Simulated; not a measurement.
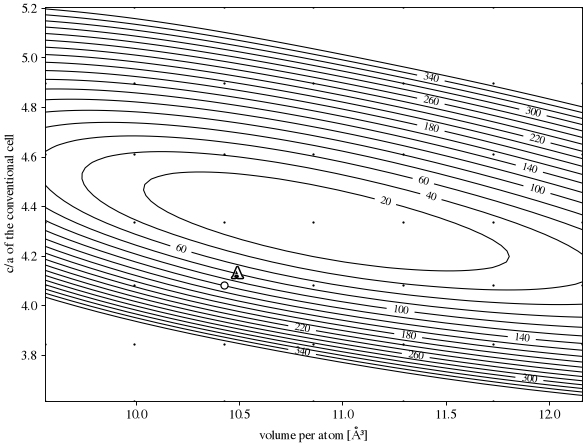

MgCN₂ (R-3m, No. 166; 4 atoms in the cell). 
- The energy is mapped over volume and the cell's shape.
- The first coordinate is: volume per atom; the second: c/a of the conventional cell.
- Nothing is relaxed (fractional coordinates fixed).
- The scan uses a 7 × 7 grid.
- Points are written as (first, second).
- Energies are in meV/atom, from the lowest grid point.
- Level of theory: DFT PBEsol, scalar-relativistic, plane waves, PAW. Settings: cutoff 520 eV, k-mesh 9×9×9, gaussian smearing 0.05 eV, no spin polarisation.

The picture shows contour lines labelled in meV/atom (none above 360), dots at the grid points, the point A. Between grid points the surface is interpolated.

Is A at rest? If not, where is it pushed?

Answer. A, at (10.43 Å³, 4.082), is not a stationary point. The computed force is 142 meV/atom for each Å³ towards larger values of volume per atom and 740 meV/atom for each unit towards larger values of c/a of the conventional cell.

The run behind this (4 atoms in its input) took 3.2 min on one thread of Arm Neoverse V2. The command was `dft run input.yaml --threads 1 --pin off --max-ram 2048MiB --backend cpu --events-out ev --progress --plain --runs-dir out`. The host was shared, and the program was a development build.
